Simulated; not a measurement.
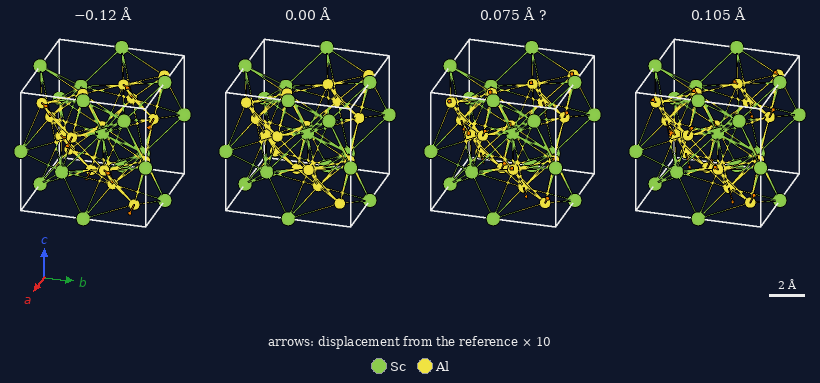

Solid ScAl2 (Fd-3m): a normal mode at the zone centre (one arbitrary combination within a set of 3 degenerate modes) is frozen in with the cell fixed, the amplitude being the largest displacement of an atom. Style: ball-and-stick. Shown: the conventional cell (4 times the calculation's cell), from a free direction. Orange arrows: displacements from the reference. Lengths and directions refer to the drawn axes.

Level of theory: DFT PBEsol, scalar-relativistic, plane waves, PAW. (plane-wave cutoff 420 eV; k-point mesh 12 × 12 × 12; occupations gaussian; smearing width 0.15 eV; no spin polarisation). Energies (free energies at the smearing named) are counted from the relaxed crystal.

```
largest displacement (Å)  energy change (meV/cell)
                  −0.120                      49.0
                  −0.060                      12.2
                   0.000                       0.0
                   0.015                       0.8
                   0.030                       3.0
                   0.045                       6.8
                   0.075                         ?
                   0.090                      27.5
                   0.105                      37.5
```

Q: Estimate the missing energy from the other rows, and compare with the calculation.

A: A straight line between the two neighbours gives 20.6 meV/cell. A cubic through the four nearest rows (0.030, 0.045, 0.090, 0.105) gives, with Lagrange weights, (−0.2000)(3.0) + (0.5000)(6.8) + (1.0000)(27.5) + (−0.3000)(37.5) = 19.1 meV/cell. The calculation gives 19.1 meV/cell, so the cubic is right to the digits shown and the straight line 1.5 meV/cell too high, as the curve bends upwards here.

The whole profile:

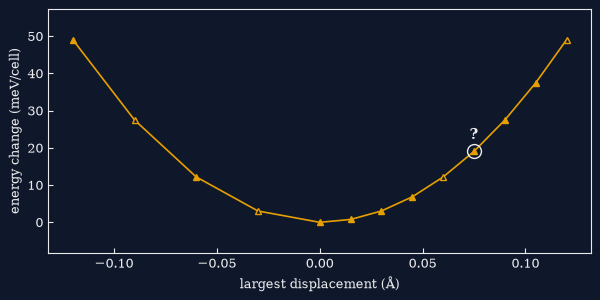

Wall times, where recorded: PBEsol single point (9 runs, 6 atoms), 9.2 to 43 s each on 1 to 2 threads; PBEsol phonon run, 89 s on 2 threads. They ran on AMD EPYC 7R43 (Zen 3) or Arm Neoverse V1. Launch command of the longest: `dft run input.yaml --threads 2 --pin off --max-ram 5120MiB --backend cpu --events-out ev --progress --plain --runs-dir out`. This isn't a like-for-like benchmark. The hosts were shared with other jobs. The program was a development build.
